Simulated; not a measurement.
W₃N₄: several calculations on one system

Part 1: Vibrations

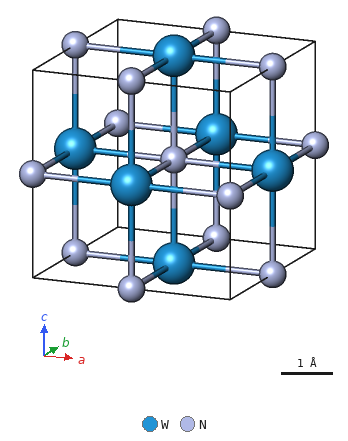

Phonons of a crystal of W$_{3}$N$_{4}$, at the zone centre. Style: ball-and-stick. Shown: the cell of the calculation, slightly off an axis.

These are results of an electronic-structure code, DFT PBE, scalar-relativistic, plane waves, PAW, not measurements. Set-up: plane-wave cutoff 420 eV; k-point mesh 8 × 8 × 8; occupations fermi dirac; smearing width 0.15 eV; no spin polarisation.

The frequencies depend somewhat on the k-mesh and the smearing.

Which optical modes does it have, at what frequencies, and is it stable there?

The calculation's cell holds 7 atoms, so there are 18 optical modes, in 6 levels. The optical modes span 4T₁u + 2T₂u. Two levels are unstable (imaginary frequency).

| level | symmetry | frequency (cm⁻¹) | activity |
| --- | --- | --- | --- |
| 1 | T₁u | 312i | infrared-active |
| 2 | T₂u | 97i | silent |
| 3 | T₁u | 294 | infrared-active |
| 4 | T₁u | 395 | infrared-active |
| 5 | T₂u | 405 | silent |
| 6 | T₁u | 448 | infrared-active |

The crystal is a metal, so free carriers screen the infrared response.

The modes drawn as arrows (one member of each degenerate set):

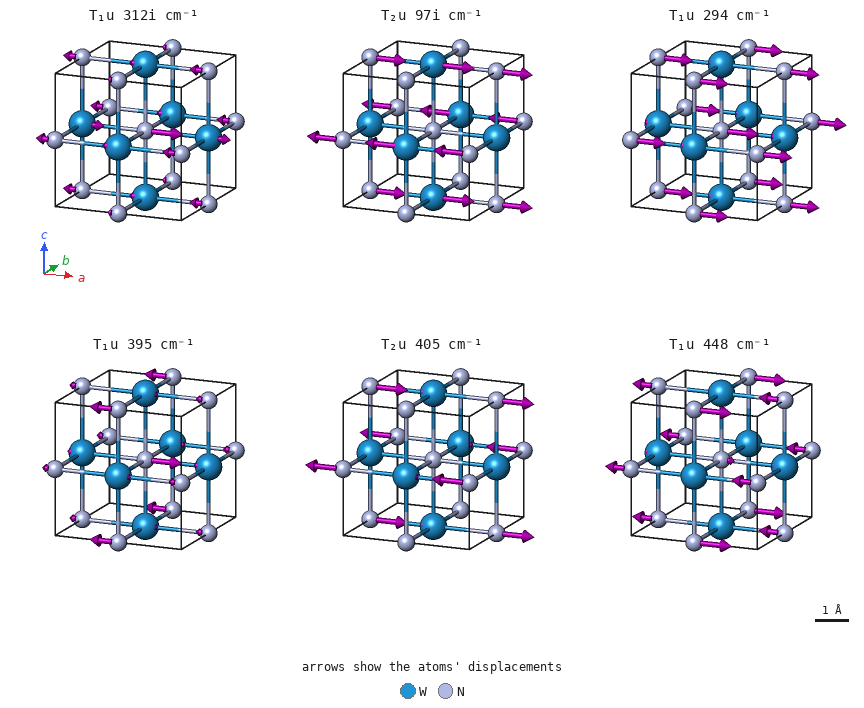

Part 2: Vibrations

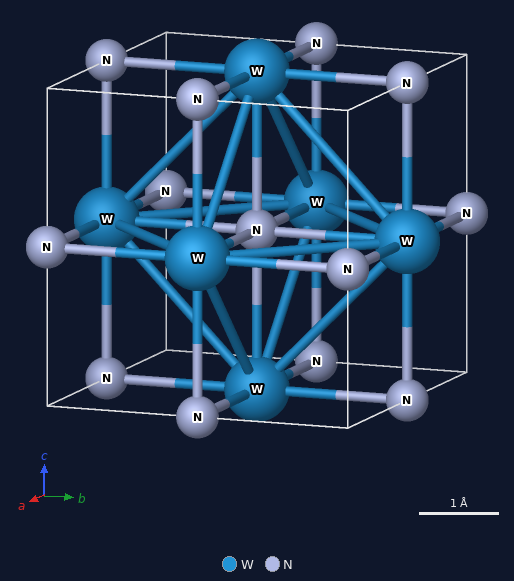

Lattice vibrations of solid W$_{3}$N$_{4}$ relaxed at 25 GPa, space group Pm-3m (No. 221), at the zone centre. The picture is a ball-and-stick view of the cell of the calculation, seen slightly off an axis.

All numbers below come from DFT PBE, scalar-relativistic, plane waves, PAW.

The input:
```yaml
crystal:
  lattice:
    - [4.1291370902, 0.0, 0.0]
    - [0.0, 4.1291370902, 0.0]
    - [0.0, 0.0, 4.1291370902]
  atoms:
    - { symbol: W, position: [0.5, 0.5, 0.0] }
    - { symbol: W, position: [0.0, 0.5, 0.5] }
    - { symbol: W, position: [0.5, 0.0, 0.5] }
    - { symbol: "N", position: [0.5, 0.5, 0.5] }
    - { symbol: "N", position: [0.5, 0.0, 0.0] }
    - { symbol: "N", position: [0.0, 0.5, 0.0] }
    - { symbol: "N", position: [0.0, 0.0, 0.5] }
basis:
  ecutwfc: 420
kpoints:
  mp_grid: { grid: [10, 10, 10] }
hamiltonian:
  xc: pbe
scf:
  occupations: { method: fermi_dirac, width: 0.15 }
output:
  eigenvalues: true
phonons:
  method: dfpt
  eigenvectors: true
```

Command:
```bash
dft run input.yaml --threads 2 --pin off --max-ram 6144MiB --backend cpu --events-out ev --progress --plain --runs-dir out
```

The frequencies depend somewhat on the k-mesh and the smearing.

Q: Give the spectrum at this point.

A: The calculation's cell holds 7 atoms, so there are 18 optical modes, in 6 levels. The optical modes span 4T₁u + 2T₂u. Two levels are unstable (imaginary frequency).

| level | symmetry | frequency (cm⁻¹) | activity |
| --- | --- | --- | --- |
| 1 | T₁u | 318i | infrared-active |
| 2 | T₂u | 101i | silent |
| 3 | T₁u | 361 | infrared-active |
| 4 | T₁u | 463 | infrared-active |
| 5 | T₂u | 510 | silent |
| 6 | T₁u | 528 | infrared-active |

The crystal is a metal, so free carriers screen the infrared response.

The displacement patterns (one member of each degenerate set):

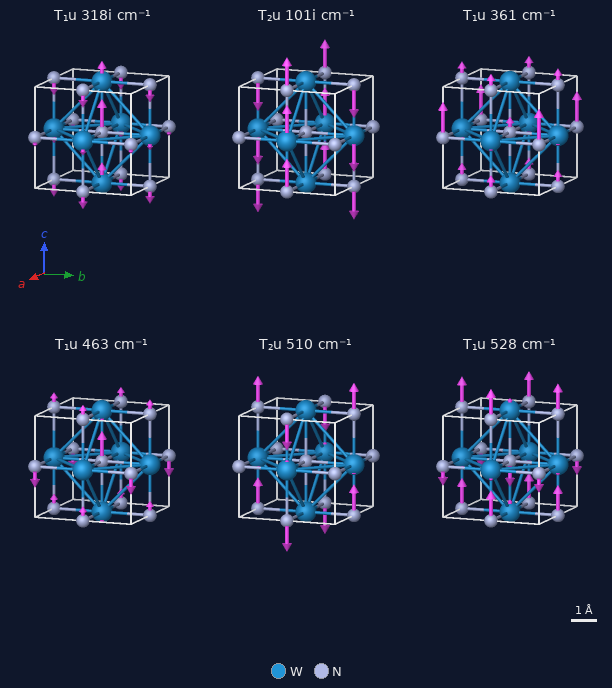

Part 3: One mode

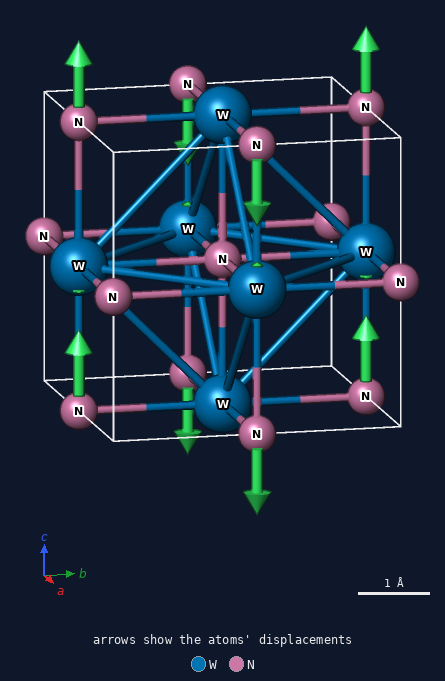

One vibrational mode of crystalline W₃N₄ at 0.98 times its rest volume at the zone centre. The green arrows give the relative displacements of the atoms. The picture is a ball-and-stick view of the cell of the calculation, seen slightly off an axis.

Method: DFT PBE, scalar-relativistic, plane waves, PAW. (plane-wave cutoff 420 eV; k-point mesh 8 × 8 × 8; occupations fermi dirac; smearing width 0.15 eV; no spin polarisation)

The frequencies depend somewhat on the k-mesh and the smearing.

**Give the symmetry, activity and frequency of this mode.**

This is the T₂u mode (triply degenerate; one member of the set is drawn) at 13.2 THz, optical level 5 of 6, counted from below (2 lower levels are imaginary, so the structure is unstable), silent by symmetry (neither infrared- nor Raman-active). The N (1b) atoms stay at rest; all motion is along c; atoms of one kind move against one another, with no net shift of any sublattice; it stretches the shortest N–W bonds (2.09 Å); the kinetic energy is shared as N 93 %, W 7 %.

Part 4: Softest mode

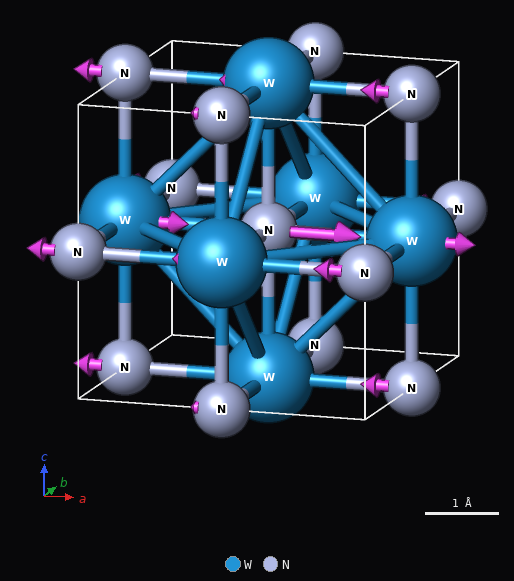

The lowest optical mode of crystalline W$_{3}$N$_{4}$ relaxed at 8 GPa, space group Pm-3m (No. 221), at the zone centre. Displacements are drawn as pink arrows; their common scale and sign are arbitrary. The picture is a ball-and-stick view of the cell of the calculation, seen slightly off an axis.

The calculation used an electronic-structure code, DFT PBE, scalar-relativistic, plane waves, PAW. (plane-wave cutoff 420 eV; k-point mesh 8 × 8 × 8; occupations fermi dirac; smearing width 0.15 eV; target pressure 8 GPa; no spin polarisation)

The frequencies depend somewhat on the k-mesh and the smearing.

Is this crystal at a minimum with respect to the drawn distortion?

Answer. No. This is the T₁u mode (triply degenerate; one member of the set is drawn) at 9.5i THz, the lowest optical level, infrared-active by symmetry. All motion is along a; the kinetic energy is shared as W 71 %, N 29 %. The crystal is a metal, so free carriers screen the infrared response. The frequency is imaginary, so the structure is unstable against this distortion. Freezing in the drawn pattern lowers the space group from Pm-3m to P4mm (No. 99). In all, 2 levels are unstable: T₁u 317i cm⁻¹, T₂u 100i cm⁻¹.

Part 5: Softest mode

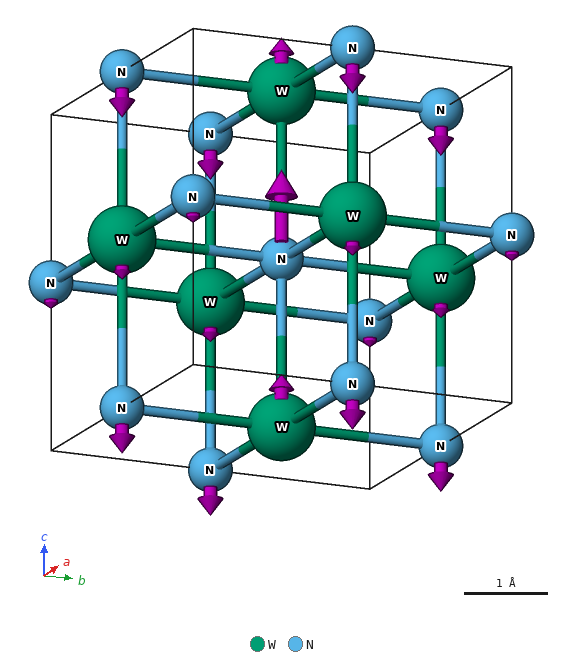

The lowest optical mode of solid W₃N₄ at 1.02 times its rest volume, space group Pm-3m (No. 221), at the zone centre. Displacements are drawn as purple arrows; their common scale and sign are arbitrary. Style: ball-and-stick. Shown: the cell of the calculation, from a free direction.

These are results of DFT PBE, scalar-relativistic, plane waves, PAW, not measurements.

Input
```yaml
crystal:
  lattice:
    - [4.245227912, 0.0, 0.0]
    - [0.0, 4.245227912, 0.0]
    - [0.0, 0.0, 4.245227912]
  atoms:
    - { symbol: W, position: [0.5, 0.5, 0.0] }
    - { symbol: W, position: [0.0, 0.5, 0.5] }
    - { symbol: W, position: [0.5, 0.0, 0.5] }
    - { symbol: "N", position: [0.5, 0.5, 0.5] }
    - { symbol: "N", position: [0.5, 0.0, 0.0] }
    - { symbol: "N", position: [0.0, 0.5, 0.0] }
    - { symbol: "N", position: [0.0, 0.0, 0.5] }
basis:
  ecutwfc: 420
kpoints:
  mp_grid: { grid: [8, 8, 8] }
hamiltonian:
  xc: pbe
scf:
  occupations: { method: fermi_dirac, width: 0.15 }
output:
  eigenvalues: true
phonons:
  method: dfpt
  eigenvectors: true
```

Command:
```bash
dft run input.yaml --threads 2 --pin off --max-ram 6144MiB --backend cpu --events-out ev --progress --plain --runs-dir out
```

The frequencies depend somewhat on the k-mesh and the smearing.

### Is this crystal at a minimum with respect to the drawn distortion?

No. This is the T₁u mode (triply degenerate; one member of the set is drawn) at 307i cm⁻¹, the lowest optical level, infrared-active by symmetry. All motion is along c; it mainly bends the N–W bonds; the kinetic energy is shared as W 67 %, N 33 %. The crystal is a metal, so free carriers screen the infrared response. The frequency is imaginary, so the structure is unstable against this distortion. Freezing in the drawn pattern lowers the space group from Pm-3m to P4mm (No. 99). In all, 2 levels are unstable: T₁u 307i cm⁻¹, T₂u 94i cm⁻¹.

Cost: 5 timed runs behind this (PBE phonon) needed 54 s to 2 min of wall time each (median 58 s), on 2 threads of Arm Neoverse V1 or Intel Xeon 6975P-C (Granite Rapids). The hosts were shared with other jobs. The program was a development build.
